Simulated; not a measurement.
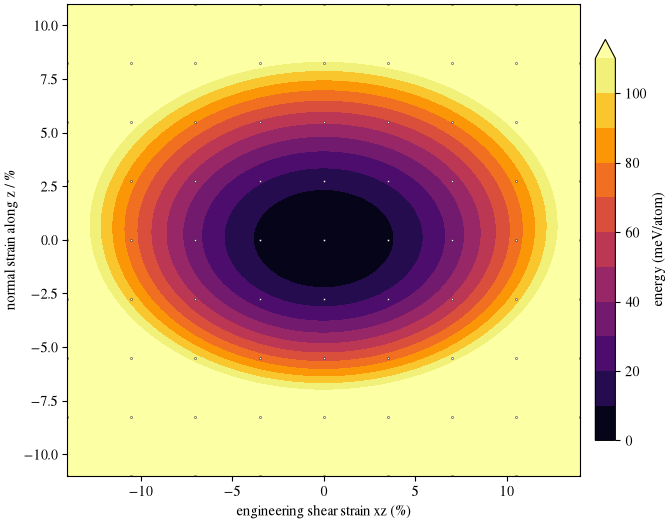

BN (P4_2/mnm, No. 136; 8 atoms in the cell). The energy is mapped over two homogeneous strains (x along [1 0 0], y along [0 1 0], z along [0 0 1] of the conventional cell). Coordinates scanned: (1) engineering shear strain xz; (2) normal strain along z. Nothing is relaxed (fractional coordinates fixed). The scan uses a 9 × 9 grid; 45 points were computed and 36 follow by symmetry. Points are written as (first, second). All energies are given in meV/atom relative to the lowest grid point. The calculation used an electronic-structure code, DFT PBEsol, scalar-relativistic, plane waves, PAW. Settings: cutoff 520 eV, k-mesh 6×6×10 in the order of the run's cell vectors, gaussian smearing 0.05 eV, no spin polarisation.

The picture shows filled contours, dots at the grid points, one colour for all values above the top of the scale. Between grid points the surface is interpolated.

**Where is the minimum, and how stiff is the crystal against these two strains (in GPa)?**

The interpolated minimum is at 0.0 % and 0.0 %. Divided by the cell volume of 49.1 Å³, the second derivatives of the energy there are about 350 GPa along the first strain and 1000 GPa along the second, with a cross term of about 0 GPa (clamped ions). Round the minimum the two coordinates are nearly uncoupled.

PAW datasets: the set soft_1.

Timing: the run behind this (8 atoms in its input) took 8.6 min of wall time on 2 threads of Arm Neoverse N1. Command: `dft run input.yaml --threads 2 --pin off --max-ram 4096MiB --backend cpu --events-out ev --progress --plain --runs-dir out`. The host was shared, so the time is rough. The program was a development build.
